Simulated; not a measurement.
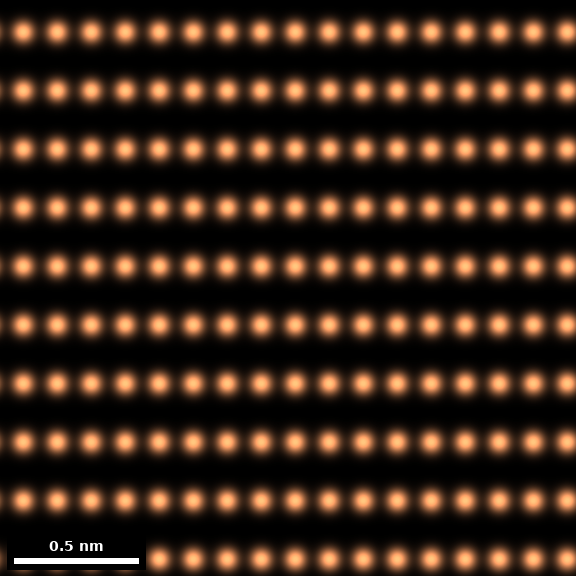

Z-contrast image of Pt (P6_3/mmc, No. 194). The image is simulated as a sum over atoms of Z^1.8, blurred by a 0.70 Å probe (no channelling). The probe carries 25 % of its weight in a tail 2.5 times as wide. Model: the end point of a relaxation with DFT PBEsol, scalar-relativistic, plane waves, PAW.

```
CELL_PARAMETERS angstrom
2.72727 0.00000 0.00000
-1.36364 2.36189 0.00000
0.00000 0.00000 4.69898
ATOMIC_POSITIONS crystal
Pt 0.66667 0.33333 0.75000
Pt 0.33333 0.66667 0.25000
```

> Which beam direction gives this image, [201], [101], [311] or [210]? (Directions equivalent by symmetry count as one.)

[210]. The projected cells are 1.78 × 2.52 Å, 111° for [201]; 2.36 × 2.64 Å, 117° for [101]; 1.67 × 2.11 Å, 90° for [311]; 1.36 × 2.35 Å, 90° for [210], and the image repeats as the [210] one does.

The PBEsol cell relaxation behind this (2 atoms in its input) took 38 s of wall time on one thread (processor not recorded). The program was a development build.
